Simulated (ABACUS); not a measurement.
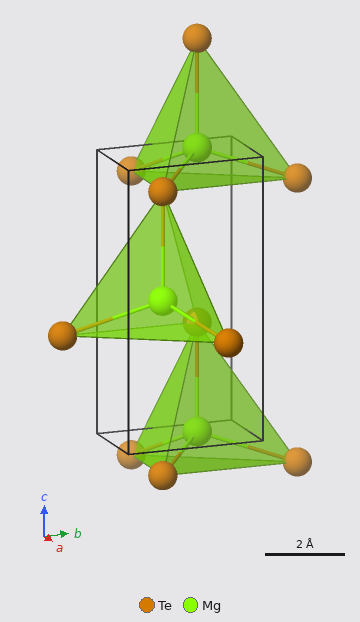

*The structure as given in the input (polyhedral view of the cell of the calculation, seen slightly off an axis; polyhedra are completed across the faces of the cell). An atom can appear more than once, as a periodic image.*

## MgTe: band-structure run (part 1 of 2)

System: MgTe (P6₃mc, 4 atoms in the cell).
Method: Kohn-Sham DFT of a periodic cell, PBE, PseudoDojo NC FR 0.4 PBE standard, no spin polarisation (ABACUS 3.10.1).

The structure derives from an entry of the Crystallography Open Database. It belongs to a series of runs on one base structure; here: bands on the converged density.

Input file:
```
INPUT_PARAMETERS
suffix              MgTe
calculation         nscf
basis_type          lcao
pseudo_dir          ./
orbital_dir         ./
symmetry            -1
dft_functional      pbe
ecutwfc             100.0
pseudo_rcut         7
nspin               1
nbands              38
ks_solver           genelpa
smearing_method     fd
smearing_sigma      0.00367493
scf_thr             1e-07
scf_nmax            100
mixing_type         broyden
mixing_beta         0.7
init_chg            file
out_band            1
```

File STRU:
```
ATOMIC_SPECIES
Te 127.6000 Te.upf
Mg 24.3050 Mg.upf

NUMERICAL_ORBITAL
Te_confined-atom_8au_2s2p2d.orb
Mg_confined-atom_8au_3s2p1d.orb

LATTICE_CONSTANT
1.8897261246

LATTICE_VECTORS
4.5200000000 0.0000000000 0.0000000000
-2.2600000000 3.9144348251 0.0000000000
0.0000000000 0.0000000000 7.3300000000

ATOMIC_POSITIONS
Cartesian

Te
0.0
2
2.2600000002 1.3048116082 6.4870500000 1 1 1
-0.0000000002 2.6096232169 2.8220500000 1 1 1

Mg
0.0
2
2.2600000002 1.3048116082 3.6650000000 1 1 1
-0.0000000002 2.6096232169 0.0000000000 1 1 1
```

File KPT:
```
K_POINTS
12
Line
0.00000000 0.00000000 0.00000000 10 // G
0.50000000 0.00000000 0.00000000 10 // M
0.33333333 0.33333333 0.00000000 10 // K
0.00000000 0.00000000 0.00000000 10 // G
0.00000000 0.00000000 0.50000000 10 // A
0.50000000 0.00000000 0.50000000 10 // L
0.33333333 0.33333333 0.50000000 10 // H
0.00000000 0.00000000 0.50000000 1 // A
0.50000000 0.00000000 0.50000000 10 // L
0.50000000 0.00000000 0.00000000 1 // M
0.33333333 0.33333333 0.00000000 10 // K
0.33333333 0.33333333 0.50000000 1 // H
```

Hardware: 4 threads of AMD EPYC (Zen 5), 32 GiB of memory available, shared host.

Run as:
```bash
OMP_NUM_THREADS=1 mpirun -np 4 abacus > log
```

Output:
```
ABACUS v3.10.1

               Atomic-orbital Based Ab-initio Computation at UStc

 ------------------------------------------------------------------------------------

 READING GENERAL INFORMATION
                           global_out_dir = OUT.MgTe/
                           global_in_card = INPUT
                               pseudo_dir = ./
                              orbital_dir = ./
                                    DSIZE = 4
                                    GSIZE = 1

 READING UNITCELL INFORMATION
                                    ntype = 2
                  lattice constant (Bohr) = 1.88973
              lattice constant (Angstrom) = 1

 READING ATOM TYPE 1
                               atom label = Te
                      L=0, number of zeta = 2
                      L=1, number of zeta = 2
                      L=2, number of zeta = 2
             number of atom for this type = 2

 READING ATOM TYPE 2
                               atom label = Mg
                      L=0, number of zeta = 3
                      L=1, number of zeta = 2
                      L=2, number of zeta = 1
             number of atom for this type = 2

                        TOTAL ATOM NUMBER = 4
CARTESIAN COORDINATES ( UNIT =       1.889726124600 Bohr ).
    atom                   x                   y                   z     mag                  vx                  vy                  vz
tauc_Te1            2.2600000002        1.3048116082        6.4870500000  0.0000        0.0000000000        0.0000000000        0.0000000000
tauc_Te2           -0.0000000002        2.6096232169        2.8220500000  0.0000        0.0000000000        0.0000000000        0.0000000000
tauc_Mg1            2.2600000002        1.3048116082        3.6650000000  0.0000        0.0000000000        0.0000000000        0.0000000000
tauc_Mg2           -0.0000000002        2.6096232169        0.0000000000  0.0000        0.0000000000        0.0000000000        0.0000000000

                          Volume (Bohr^3) = 875.202
                             Volume (A^3) = 129.691

 Lattice vectors: (Cartesian coordinate: in unit of a_0)
                +4.52                  +0                  +0
                -2.26            +3.91443                  +0
                   +0                  +0               +7.33
 Reciprocal vectors: (Cartesian coordinate: in unit of 2 pi/a_0)
            +0.221239           +0.127732                  -0
                   -0           +0.255465                  -0
                   +0                  -0           +0.136426
 The esolver type has been set to : ksdft_lcao

                PAO radial cut off (Bohr) = 7

 Read in pseudopotential file is Te.upf
                     pseudopotential type = NC
          exchange-correlation functional = PBE
                 nonlocal core correction = 1
                        valence electrons = 16
                                     lmax = 2
                           number of zeta = 3
                     number of projectors = 6
                           L of projector = 0
                           L of projector = 0
                           L of projector = 1
                           L of projector = 1
                           L of projector = 2
                           L of projector = 2
                PAO radial cut off (Bohr) = 7

 Read in pseudopotential file is Mg.upf
                     pseudopotential type = NC
          exchange-correlation functional = PBE
                 nonlocal core correction = 0
                        valence electrons = 10
                                     lmax = 1
                           number of zeta = 3
                     number of projectors = 4
                           L of projector = 0
                           L of projector = 0
                           L of projector = 1
                           L of projector = 1
     initial pseudo atomic orbital number = 28

 SETUP THE ELECTRONS NUMBER
            electron number of element Te = 16
      total electron number of element Te = 32
            electron number of element Mg = 10
      total electron number of element Mg = 20
            AUTOSET number of electrons:  = 52
                           occupied bands = 26
                                   NLOCAL = 64
                                   NBANDS = 38
                                   NBANDS = 38
                                   NLOCAL = 64

%%%%%%%%%%%%%%%%%%%%%%%%%%%%%%%%%%%%%%%%%%%%%%%%%%%%%%%%%%%%%%%%%%%%%%%%%%%%%%%%%%%%%%%%%%%%%%%%%%%%%%%%%%
 Warning: the number of valence electrons in pseudopotential > 6 for Te: [Kr] 4d10 5s2 5p4
 Warning: the number of valence electrons in pseudopotential > 2 for Mg: [Ne] 3s2
 Pseudopotentials with additional electrons can yield (more) accurate outcomes, but may be less efficient.
 If you're confident that your chosen pseudopotential is appropriate, you can safely ignore this warning.
%%%%%%%%%%%%%%%%%%%%%%%%%%%%%%%%%%%%%%%%%%%%%%%%%%%%%%%%%%%%%%%%%%%%%%%%%%%%%%%%%%%%%%%%%%%%%%%%%%%%%%%%%%

 SETUP THE PLANE WAVE BASIS
 energy cutoff for charge/potential (unit:Ry) = 400
            fft grid for charge/potential = [ 60, 60, 90 ]
                        fft grid division = [ 5, 5, 3 ]
        big fft grid for charge/potential = [ 12, 12, 30 ]
                                     nbxx = 1152
                                     nrxx = 86400

 SETUP PLANE WAVES FOR CHARGE/POTENTIAL
                    number of plane waves = 118229
                         number of sticks = 2017

 PARALLEL PW FOR CHARGE/POTENTIAL
     PROC   COLUMNS(POT)             PW
        1            504          29556
        2            504          29558
        3            504          29556
        4            505          29559
 --------------- sum -------------------
        4           2017         118229
                            number of |g| = 4712
                                  max |g| = 36.1814
                                  min |g| = 0

----------- Double Check Mixing Parameters Begin ------------
mixing_type: broyden
mixing_beta: 0.7
mixing_gg0: 1
mixing_gg0_min: 0.1
mixing_ndim: 8
----------- Double Check Mixing Parameters End ------------

 SETUP K-POINTS
                                    nspin = 1
                                   nkstot = 93
K-POINTS DIRECT COORDINATES
 KPOINTS    DIRECT_X    DIRECT_Y    DIRECT_Z  WEIGHT
       1  0.00000000  0.00000000  0.00000000  1.0000
       2  0.05000000  0.00000000  0.00000000  1.0000
       3  0.10000000  0.00000000  0.00000000  1.0000
       4  0.15000000  0.00000000  0.00000000  1.0000
       5  0.20000000  0.00000000  0.00000000  1.0000
       6  0.25000000  0.00000000  0.00000000  1.0000
       7  0.30000000  0.00000000  0.00000000  1.0000
       8  0.35000000  0.00000000  0.00000000  1.0000
       9  0.40000000  0.00000000  0.00000000  1.0000
      10  0.45000000  0.00000000  0.00000000  1.0000
      11  0.50000000  0.00000000  0.00000000  1.0000
      12  0.48333333  0.03333333  0.00000000  1.0000
      13  0.46666667  0.06666667  0.00000000  1.0000
      14  0.45000000  0.10000000  0.00000000  1.0000
      15  0.43333333  0.13333333  0.00000000  1.0000
      16  0.41666666  0.16666666  0.00000000  1.0000
      17  0.40000000  0.20000000  0.00000000  1.0000
      18  0.38333333  0.23333333  0.00000000  1.0000
      19  0.36666666  0.26666666  0.00000000  1.0000
      20  0.35000000  0.30000000  0.00000000  1.0000
      21  0.33333333  0.33333333  0.00000000  1.0000
      22  0.30000000  0.30000000  0.00000000  1.0000
      23  0.26666666  0.26666666  0.00000000  1.0000
      24  0.23333333  0.23333333  0.00000000  1.0000
      25  0.20000000  0.20000000  0.00000000  1.0000
      26  0.16666666  0.16666666  0.00000000  1.0000
      27  0.13333333  0.13333333  0.00000000  1.0000
      28  0.10000000  0.10000000  0.00000000  1.0000
      29  0.06666667  0.06666667  0.00000000  1.0000
      30  0.03333333  0.03333333  0.00000000  1.0000
[... 63 further k points ...]

           k-point number in this process = 93
       minimum distributed K point number = 93

[... K-POINTS CARTESIAN COORDINATES: 93 rows ...]

[... K-POINTS DIRECT COORDINATES: 93 rows ...]

 SETUP PLANE WAVES FOR WAVE FUNCTIONS
     energy cutoff for wavefunc (unit:Ry) = 100
              fft grid for wave functions = [ 60, 60, 90 ]
                    number of plane waves = 17321
                         number of sticks = 559

 PARALLEL PW FOR WAVE FUNCTIONS
     PROC   COLUMNS(POT)             PW
        1            140           4332
        2            140           4332
        3            140           4332
        4            139           4325
 --------------- sum -------------------
        4            559          17321

 SET NONLOCAL PSEUDOPOTENTIAL PROJECTORS
 SET NONLOCAL PSEUDOPOTENTIAL PROJECTORS
 max number of nonlocal projetors among all species is 6

 -------------------------------------------
 NONSELF-CONSISTENT
 -------------------------------------------

 SETUP SEARCHING RADIUS FOR PROGRAM TO SEARCH ADJACENT ATOMS
                  longest orb rcut (Bohr) = 8
   longest nonlocal projector rcut (Bohr) = 2.3
                     search radius (Bohr) = 20.6
              searching radius is (Bohr)) = 20.6
         searching radius unit is (Bohr)) = 1.89
                         PeriodicBoundary = 1
                        Radius(unit:lat0) = 10.9
                                   glayer = [ 4, 4, 3 ]
                             glayer_minus = [ 3, 3, 2 ]

Find the coordinate range of the input atom(unit:lat0).
                                  min_tau = [ -20.3, -10.4, -14.7 ]
                                  max_tau = [ 22.6, 14.4, 21.1 ]
                                BoxNumber = [ 7, 7, 5 ]

 SETUP EXTENDED REAL SPACE GRID FOR GRID INTEGRATION
                          real space grid = [ 60, 60, 90 ]
                 big cell numbers in grid = [ 12, 12, 30 ]
             meshcell numbers in big cell = [ 5, 5, 3 ]
                        extended fft grid = [ 13, 13, 18 ]
                dimension of extened grid = [ 39, 39, 67 ]
                            UnitCellTotal = 75
              Atom number in sub-FFT-grid = 4
    Local orbitals number in sub-FFT-grid = 64
                                ParaV.nnr = 31620
                                 init_chg = file
 try to read charge from file
 Read in the charge density: OUT.MgTe//MgTe-CHARGE-DENSITY.restart

 LCAO ALGORITHM --------------- ION=   1  ELEC=   1--------------------------------
[... levels at 93 k points of this process ...]

 Density error is 0.00000000000
----------------------------------------------------------
     Energy           Rydberg                 eV
```

Cost: the ABACUS run behind this (4 atoms in its input, one SCF iteration) took 0.87 s of wall time on 4 MPI ranks of AMD EPYC 9R45 (Zen 5). The machine was shared with other jobs.
